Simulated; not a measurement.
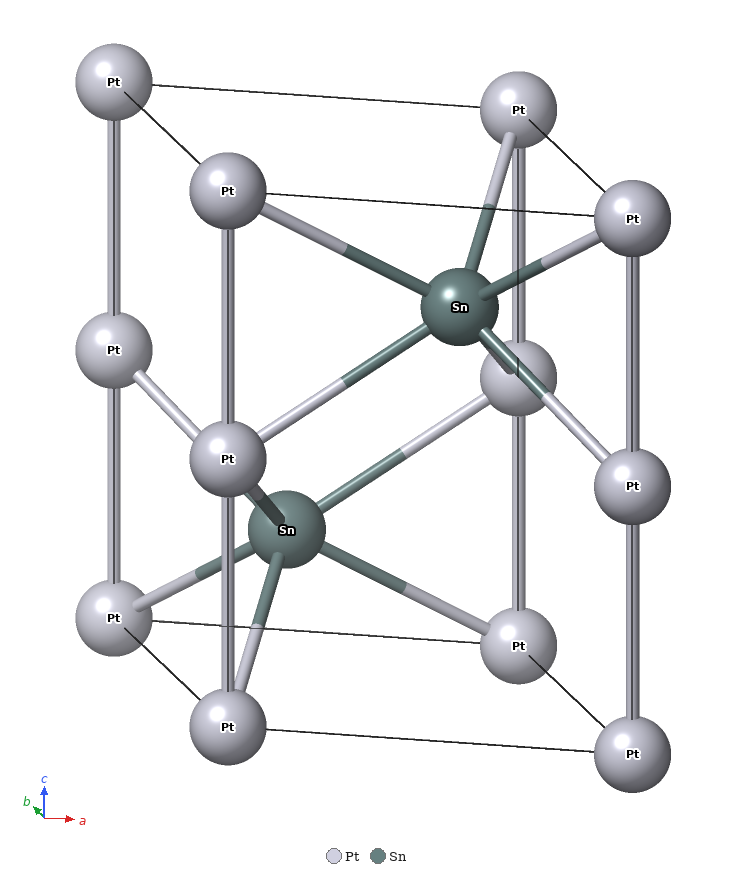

Ball-and-stick drawing of the structure, looking slightly off an axis. Lines trace the edges of the simulation cell.

Electronic-structure method: unnamed code, DFT, PAW plane waves, r2SCAN. Parameters: a basis cut at 500 eV, k-grid 7×7×5, Fermi-Dirac smearing of 0.05 eV, no spin polarisation.

**What net charge does each kind of atom have (Bader)?**

Sn +0.94 e; Pt -0.94 e.

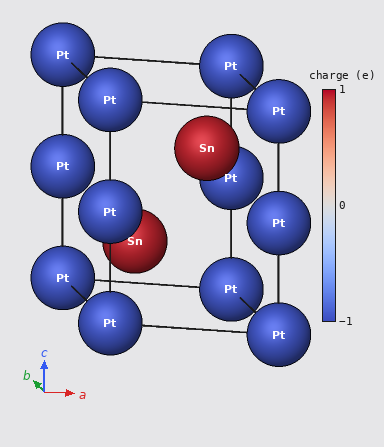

The atoms coloured by those charges.

Its origin is a structure as deposited in the Crystallography Open Database, scaled to 100.4 % of the listed volume. The structure drawn was relaxed with DFT, PAW plane waves, r2SCAN.

At this level of theory the cell isn't at rest (compressed, at 5 GPa), so its distances can differ from those at equilibrium, the more so the softer the solid.

The run behind this (4 atoms in its input) took 40 s on 2 threads (processor not recorded). Launch command: `dft run input.yaml --threads 2 --pin off --max-ram 3584MiB --backend cpu --events-out ev --progress --plain --runs-dir out`. The program was a development build.
